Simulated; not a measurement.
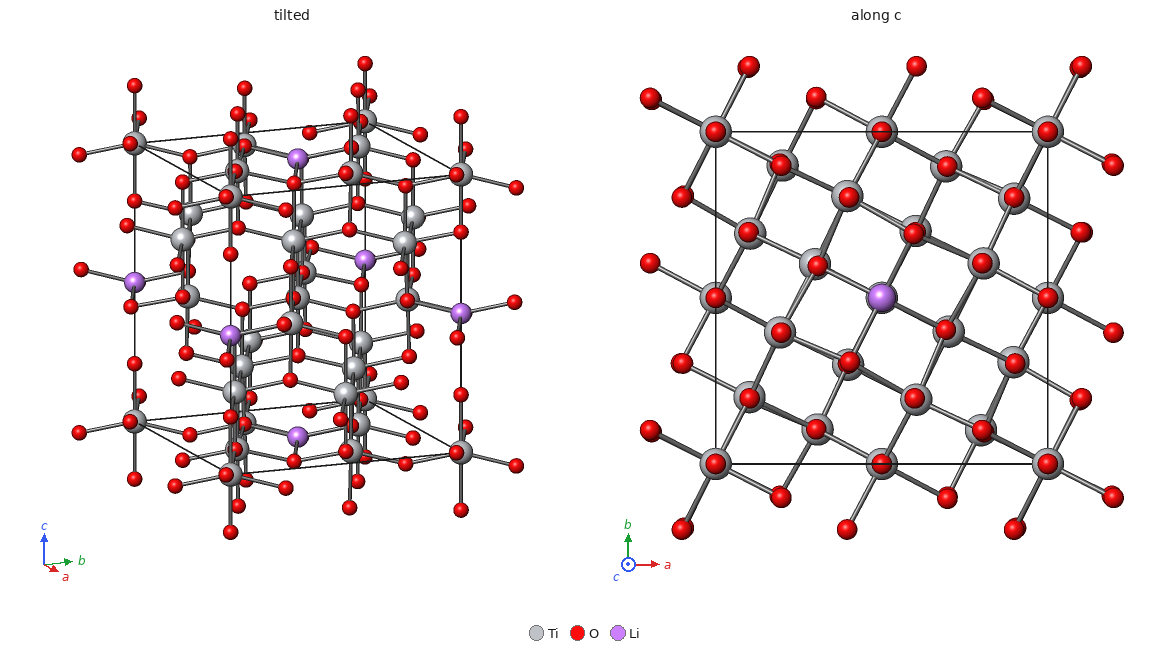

The crystal in a ball-and-stick representation, seen slightly off an axis and along the c axis. Lines trace the edges of the drawn cell (a repeat of the simulation cell). A few atoms beyond the faces are included.

- The compound is LiTi10O20.
- Within 0.01 Å the space group is I-4 (No. 82), body-centred tetragonal.
- The cell has 62 atoms, namely 2 Li, 20 Ti, 40 O.
- Around each Ti lie six O. The coordination shell of Li holds four O. Some metal-metal contacts may not be counted.
- The bonds build a three-dimensional framework.

The model was built from a structure listed in the Materials Project, repeated into a supercell with a point defect put in. The atoms were relaxed in a fixed cell with the program, DFT PBE+U, scalar-relativistic, plane waves, PAW.

Timing: the PBE+U relaxation behind this (31 atoms in its input) took 64 s on 4 threads of Arm Neoverse V1, with a peak memory of 1.3 GiB. The host was shared with other jobs. The program was a development build.
